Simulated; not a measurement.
As (Cmce, No. 64): coordinates from a relaxation with the program, DFT PBE, scalar-relativistic, plane waves, PAW.

```yaml
crystal:
  lattice:
    - [3.69929, 0.00000, 0.00000]
    - [0.00000, 11.42324, 0.00000]
    - [0.00000, 0.00000, 4.68947]
  atoms:
    - { symbol: As, position: [0.00000, 0.89422, 0.93067] }
    - { symbol: As, position: [0.50000, 0.89422, 0.56933] }
    - { symbol: As, position: [0.50000, 0.60578, 0.06933] }
    - { symbol: As, position: [0.00000, 0.60578, 0.43067] }
    - { symbol: As, position: [0.50000, 0.39422, 0.93067] }
    - { symbol: As, position: [0.00000, 0.39422, 0.56933] }
    - { symbol: As, position: [0.00000, 0.10578, 0.06933] }
    - { symbol: As, position: [0.50000, 0.10578, 0.43067] }
```

Question: What will a dark-field STEM-like image along [111] show? Simulated incoherent Z contrast: every atom adds Z^1.7 spread by a probe of 0.51 Å full width; channelling and multiple scattering are left out. Shot noise was added.

Answer: The columns repeat on an oblique net of 2.18 × 3.54 Å with an angle of 97° (plane group p2). All columns are alike (As). The shortest distance between visible columns is 0.78 Å in projection. Along the beam the structure repeats every 12.89 Å.

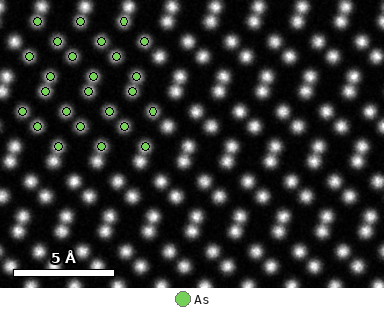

The simulated image, with the columns of the model marked in one corner.

Time and hardware: the PBE cell relaxation behind this (4 atoms in its input) took 2.7 min (wall time) on one thread (processor not recorded). The program was a development build.
